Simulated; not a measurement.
System: Ti$_{2}$O$_{3}$.

```
CELL_PARAMETERS angstrom
5.09439 0.00000 0.00000
-2.54720 4.41187 0.00000
0.00000 0.00000 13.76633
ATOMIC_POSITIONS crystal
Ti 0.33333 0.66667 0.01077
Ti 0.00000 0.00000 0.34410
Ti 0.66667 0.33333 0.67744
Ti 0.00000 0.00000 0.15590
Ti 0.66667 0.33333 0.48923
Ti 0.33333 0.66667 0.82256
Ti 0.33333 0.66667 0.32256
Ti 0.00000 0.00000 0.65590
Ti 0.66667 0.33333 0.98923
Ti 0.66667 0.33333 0.17744
Ti 0.33333 0.66667 0.51077
Ti 0.00000 0.00000 0.84410
O 0.31452 0.00000 0.25000
O 0.98119 0.33333 0.58333
O 0.64786 0.66667 0.91667
O 0.00000 0.31452 0.25000
O 0.66667 0.64786 0.58333
O 0.33333 0.98119 0.91667
O 0.68548 0.68548 0.25000
O 0.35214 0.01881 0.58333
O 0.01881 0.35214 0.91667
O 0.35214 0.33333 0.08333
O 0.01881 0.66667 0.41667
O 0.68548 0.00000 0.75000
O 0.66667 0.01881 0.08333
O 0.33333 0.35214 0.41667
O 0.00000 0.68548 0.75000
O 0.98119 0.64786 0.08333
O 0.64786 0.98119 0.41667
O 0.31452 0.31452 0.75000
```

Space group R-3c; started from the database_167 prototype, which need not be the ambient phase; computed without spin polarisation.

All numbers below come from DFT r2SCAN, scalar-relativistic, plane waves, PAW.

### What will maps of the valence pseudo-density and electron localisation function show?

Ti–O (2.01 Å): the density is about 0.58 e/Å³ at the midpoint; the ELF peaks at about 0.85 in the valence shell of O, 0.6 Å from its nucleus, and is about 0.15 at the midpoint (no shared electron pair shows on this line).
Ti–Ti (2.59 Å): the density is about 0.33 e/Å³ at the midpoint; the ELF is about 0.30 at the midpoint.
Ti–O (2.06 Å): the density is about 0.52 e/Å³ at the midpoint; the ELF peaks at about 0.80 in the valence shell of O, 0.6 Å from its nucleus, and is about 0.15 at the midpoint; no localised pair shows between them.

### Metal or insulator at this level of theory?

It has no gap at the Fermi level in this calculation; for some compounds with open d or f shells that is a failure of the functional, or of the magnetic order tried, and not a property.

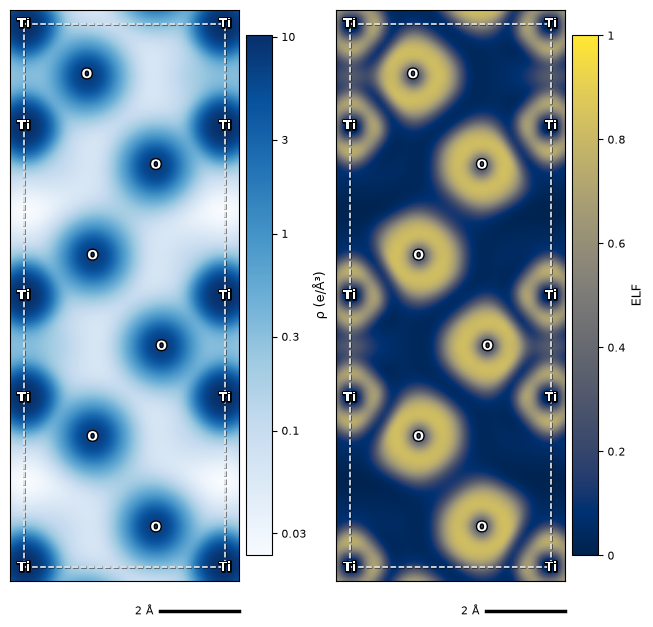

Computed valence pseudo-density and electron localisation function on the (010) plane of the conventional cell, in this order. 

The density is the valence pseudo-density of a PAW calculation; it isn't the true density close to the nuclei.

Run time: the r2SCAN cell relaxation behind this (10 atoms in its input) took 1.7 min of wall time on 4 threads of Intel Xeon 6975P-C (Granite Rapids), with a peak memory of 1.4 GiB. Launch command: `dft run input.yaml --threads 4 --pin off --max-ram 8192MiB --backend cpu --events-out ev --progress --plain --runs-dir out`. The host was shared, and the program was a development build.
